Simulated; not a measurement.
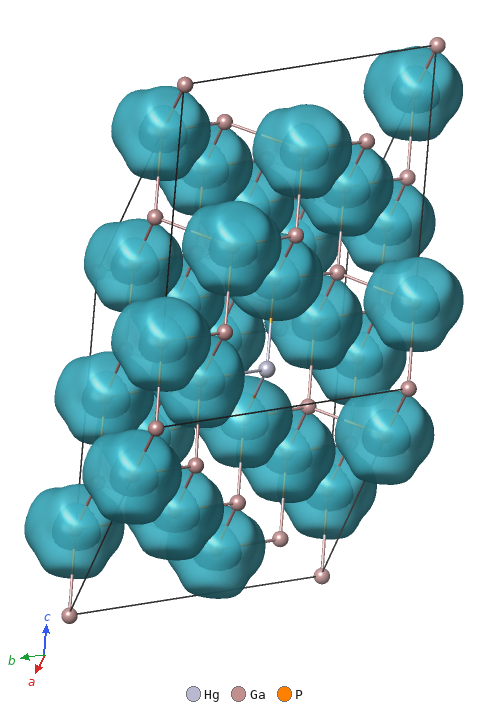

Figure 1: Ga₁₅HgP₁₆ (cell with a defect). Isosurface of the electron localisation function at 0.65 (cyan), seen at an oblique angle. Core shells and regions of very low density are left out. Sticks mark near contacts.

Spin-polarised.

All numbers below come from DFT PBE, scalar-relativistic, plane waves, PAW.

In a PAW calculation such maps are meaningful between the atoms, not at the nuclei.

Where are the electrons localised?

The surface consists of 16 regions on P in which the atom's valence shell and bonds are merged, counted in one cell of 32 atoms. Regions shared between cells count once.

Values along the shortest contacts:
Ga–P (2.36 Å): the ELF peaks at about 0.90 in the valence shell of P, 0.9 Å from its nucleus, and is about 0.75 at the midpoint. Hg–P (2.52 Å): the ELF peaks at about 0.90 in the valence shell of P, 0.8 Å from its nucleus, and drops to about 0.25 between the two atoms.

Run time: the PBE relaxation behind this (32 atoms in its input) took 53 s of wall time on 8 threads of Arm Neoverse V1, with a peak memory of 2.5 GiB. The host was shared with other jobs. The program was a development build.
